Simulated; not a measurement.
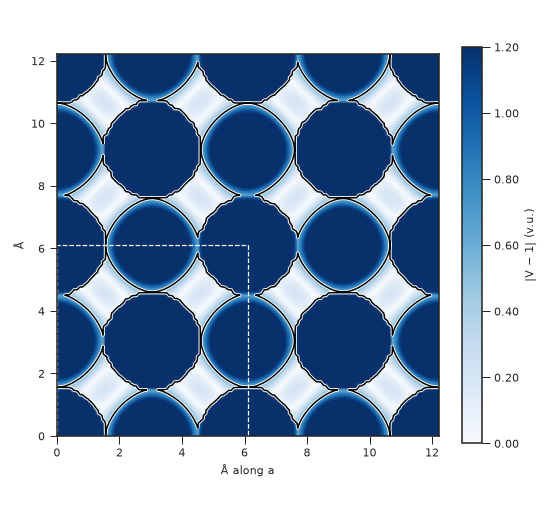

Bond-valence mismatch |V − 1| for Li+ in PbSe (Fm-3m) on the section z = 0.217 (parallel to a and b; the dashed line is one cell); the black line is the 0.6 v.u. contour, and values above the scale's top are cut off.

At each point the valence sum V of a Li+ ion is computed from the anions within 5 Å (s = exp((R0 − d)/b), R0 fitted to published crystal structures with b = 0.37 Å; R0: Li+–Se 2.032 Å). Points too close to the other cations are excluded (2.0 Å from Pb). Li+ is a guest here, not part of the formula. This is an empirical screen for pathways, not an energy calculation.

The cell is taken from coordinates from a relaxation with DFT PBEsol, scalar-relativistic, plane waves, PAW.

```
Pb Se
1.0
     6.10305    0.00000    0.00000
     0.00000    6.10305    0.00000
     0.00000    0.00000    6.10305
Pb Se
4 4
Direct
  0.00000 0.00000 0.00000
  0.00000 0.50000 0.50000
  0.50000 0.00000 0.50000
  0.50000 0.50000 0.00000
  0.00000 0.00000 0.50000
  0.00000 0.50000 0.00000
  0.50000 0.00000 0.00000
  0.50000 0.50000 0.50000
```

**In the whole crystal, how are the regions below 0.6 v.u. connected?**

The regions form a three-dimensional network.

**At which mismatch do paths open?**

From a mismatch of about 0.45 v.u. the regions form a three-dimensional network. These are grid estimates, good to about 0.1 v.u.

Timing: the PBEsol cell relaxation behind this (8 atoms in its input) took 46 s of wall time on one thread of Arm Neoverse V1, with a peak memory of 0.59 GiB. Launch command: `dft run input.yaml --threads 1 --pin off --max-ram 2560MiB --backend cpu --events-out ev --progress --plain --runs-dir out`. The host was shared, so the time is rough. The program was a development build.
